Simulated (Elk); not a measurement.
## Single-point calculation, with input and output: NbRu

System: NbRu (Pm-3m, 2 atoms in the cell).
Method: DFT, LDA (Perdew-Wang), all-electron APW+lo, Dirac cores, scalar-relativistic bands; ground state, no spin polarisation (Elk 11.2.3 (patched build)).

The structure derives from an entry of the Crystallography Open Database.

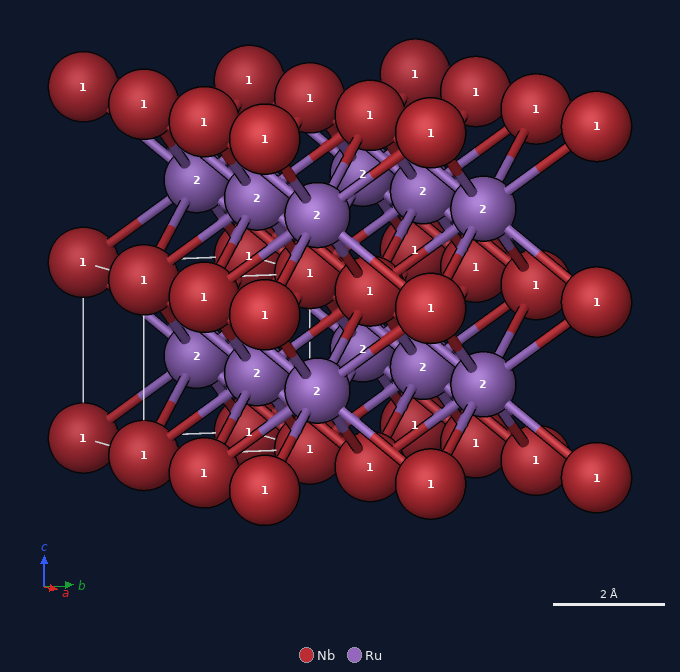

**Figure 1.** The structure as given in the input (ball-and-stick view of the cell of the calculation, repeated 3 × 2 × 2, seen slightly off an axis; atoms are numbered from 1 in the order of the input).

### The input (elk.in)
```
tasks
  0

xctype
  3

rgkmax
  7.5

gmaxvr
  14.0

lmaxapw
  9

lmaxo
  7

lmaxi
  2

nrmtscf
  1.5

lradstp
  4

nempty
  5

epspot
  1e-06

epsengy
  0.0001

maxscl
  150

swidth
  0.001

sppath
  './'

avec
  6.01688798081 0.00000000000 0.00000000000
  0.00000000000 6.01688798081 0.00000000000
  0.00000000000 0.00000000000 6.01688798081

atoms
  2
  'Nb.in'
  1
  0.000000000000 0.000000000000 0.000000000000   0.000 0.000 0.000
  'Ru.in'
  1
  0.500000000000 0.500000000000 0.500000000000   0.000 0.000 0.000

ngridk
  8 8 8
```

Hardware: 1 thread of Arm Neoverse V2, 128 GiB of memory available, shared host.

Launched with:
```bash
OMP_NUM_THREADS=1 elk
```

### Standard output
```
┌─────────────────────────────────┐
│ Elk code version 11.2.3 started │
└─────────────────────────────────┘

┌──────────────────┐
│ Current task : 0 │
└──────────────────┘

┌──────────────────┐
│ Elk code stopped │
└──────────────────┘
```

### INFO.OUT (set-up, first and last loops)
```
┌─────────────────────────┐
│ Elk code version 11.2.3 │
└─────────────────────────┘

All units are atomic (Hartree, Bohr, etc.)

┌─────────────────────────────────────────────────┐
│ Ground-state run starting from atomic densities │
└─────────────────────────────────────────────────┘

Lattice vectors :
   6.016887981       0.000000000       0.000000000
   0.000000000       6.016887981       0.000000000
   0.000000000       0.000000000       6.016887981

Reciprocal lattice vectors :
   1.044258315       0.000000000       0.000000000
   0.000000000       1.044258315       0.000000000
   0.000000000       0.000000000       1.044258315

Unit cell volume      :    217.8290404
Brillouin zone volume :    1.138738035

Muffin-tin inner radius fraction :   0.1000000000E-01

Nuclei treated as point charges

Species : 1 (Nb)
 parameters loaded from : Nb.in
 name : niobium
 nuclear charge    :   -41.00000000
 electronic charge :    41.00000000
 atomic mass :    169357.9704
 muffin-tin radius :    2.400000000
 number of radial points in muffin-tin :    897
 inner part over the whole radius :   0.9602443923E-02
 number on inner part of muffin-tin    :    641
 approximate nuclear radius :   0.8268951942E-04
 number of mesh points to nuclear radius :    331
 atomic positions (lattice), magnetic fields (Cartesian) :
  1 :   0.00000000  0.00000000  0.00000000    0.00000000  0.00000000  0.00000000

Species : 2 (Ru)
 parameters loaded from : Ru.in
 name : ruthenium
 nuclear charge    :   -44.00000000
 electronic charge :    44.00000000
 atomic mass :    184239.3393
 muffin-tin radius :    2.400000000
 number of radial points in muffin-tin :    897
 inner part over the whole radius :   0.9506052066E-02
 number on inner part of muffin-tin    :    641
 approximate nuclear radius :   0.8462081736E-04
 number of mesh points to nuclear radius :    333
 atomic positions (lattice), magnetic fields (Cartesian) :
  1 :   0.50000000  0.50000000  0.50000000    0.00000000  0.00000000  0.00000000

Total number of atoms per unit cell :    2
Total muffin-tin volume :    115.8116716
 ratio of muffin-tin to unit cell volume :   0.5316631399

Spin treatment :
 spin-unpolarised

Number of Bravais lattice symmetries :   48
Number of crystal symmetries         :   48
Crystal has inversion symmetry
Real symmetric eigensolver will be used

k-point grid :      8     8     8
k-point offset :    0.000000000       0.000000000       0.000000000
k-point set is reduced with full crystal symmetry group
Total number of k-points :       35

Muffin-tin radius times maximum |G+k| :    7.500000000
 using average radius
Maximum |G+k| for APW functions       :    3.125000000
Maximum (1/2)|G+k|²                   :    4.882812500
Maximum |G| for potential and density :    14.00000000
Constant for pseudocharge density :    8
 order of it for each species :   15  15
 order of it for pair densities of each species (exact exchange by exxq0 0: 16) :   11  11
Radial integration step length :    4

G-vector grid sizes :     27    27    27
Number of G-vectors :    10059

Maximum angular momentum used for
 APW functions            :    9
 outer part of muffin-tin :    7
 inner part of muffin-tin :    2

Total nuclear charge    :   -85.00000000
Total core charge       :    56.00000000
Total valence charge    :    29.00000000
Total excess charge     :    0.000000000
Total electronic charge :    85.00000000

Effective Wigner radius, rₛ :   0.8489251781

Number of empty states         :     10
Total number of valence states :     25
Total number of core states    :     56

Third-order local-orbitals added for an l without core states : T
Total number of local-orbitals :     36

Exchange-correlation functional :      3     0     0
 Perdew-Wang/Ceperley-Alder, Phys. Rev. B 45, 13244 (1992)
 gradient requirement :    0
 local density approximation (LDA)

Smearing type :    3
 Fermi-Dirac
Smearing width :   0.1000000000E-02
Effective electronic temperature (K) :    315.7750248

Mixing type :    3
 Broyden mixing, J. Phys. A: Math. Gen. 17, L317 (1984)

Kohn-Sham potential initialised from atomic data

┌──────────────────────────────┐
│ Self-consistent loop started │
└──────────────────────────────┘

┌─────────────────┐
│ Loop number : 1 │
└─────────────────┘

Energies :
 Fermi                       :     0.32430986378832
 sum of occupied eigenvalues :     -4963.6856606390
 electron kinetic            :      8649.8100712802
 core electron kinetic       :      8442.2668175604
 Coulomb                     :     -16750.531444434
 Coulomb potential           :     -13294.181144266
 nuclear-nuclear             :     -1093.2470411301
 electron-nuclear            :     -18050.979632221
 Hartree                     :      2393.6952289174
 Madelung                    :     -10103.440872301
 xc potential                :     -319.31458765351
 exchange                    :     -235.97724247186
 correlation                 :     -7.9223823492277
 electron entropic           :    -0.36844190492957E-03
 total energy                :     -8344.6213664165

Charges :
 core                        :    56.00000000
 valence                     :    29.00000000
 interstitial                :    4.308964043
 muffin-tins (core leakage)
  species : 1 (Nb)
   atom 1                    :    38.31509741     (  0.3473567819E-05)
  species : 2 (Ru)
   atom 1                    :    42.37593855     ( -0.9074675908E-06)
 total in muffin-tins        :    80.69103596
 total calculated charge     :    84.99966805
 total charge                :    85.00000000
 error                       :   0.3319513641E-03

[... loops left out ...]

┌──────────────────┐
│ Loop number : 17 │
└──────────────────┘

Energies :
 Fermi                       :     0.45721973940677
 sum of occupied eigenvalues :     -4956.9637168360
 electron kinetic            :      8657.5439955840
 core electron kinetic       :      8443.1985446474
 Coulomb                     :     -16757.090591535
 Coulomb potential           :     -13290.619650371
 nuclear-nuclear             :     -1093.2470411301
 electron-nuclear            :     -18068.102479389
 Hartree                     :      2404.2589289834
 Madelung                    :     -10111.780766350
 xc potential                :     -323.88806204935
 exchange                    :     -236.40140979976
 correlation                 :     -7.9347208241733
 electron entropic           :    -0.44106329773722E-03
 total energy                :     -8343.8831676386

Charges :
 core                        :    56.00000000
 valence                     :    29.00000000
 interstitial                :    3.966738569
 muffin-tins (core leakage)
  species : 1 (Nb)
   atom 1                    :    38.63653024     (  0.3123769293E-05)
  species : 2 (Ru)
   atom 1                    :    42.39673120     ( -0.9216041192E-06)
 total in muffin-tins        :    81.03326143
 total calculated charge     :    84.99962688
 total charge                :    85.00000000
 error                       :   0.3731201992E-03

┌──────────────────────────────┐
│ Self-consistent loop stopped │
└──────────────────────────────┘

Wrote STATE.OUT
```

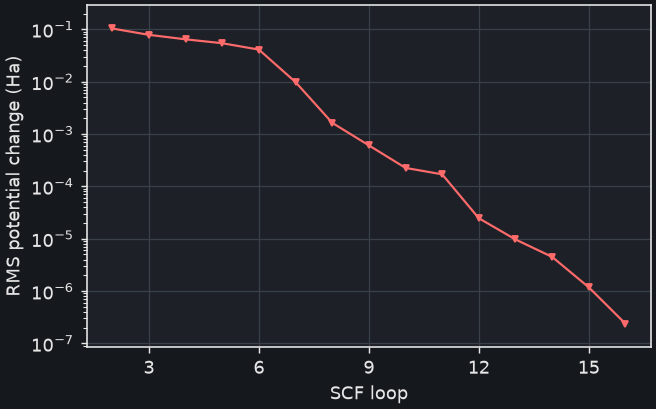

**Figure 2.** Convergence of the self-consistent field: RMS potential change against the SCF loop. The residual falls at every step.

### Key numbers

| quantity | value |
| --- | --- |
| outcome | converged |
| space group (tolerance 0.01 Å) | Pm-3m (221) |
| total energy | −8343.883168 hartree |
| Fermi energy | 0.457220 hartree |
| wall time | 11 s |
| peak memory | 0.06 GiB |
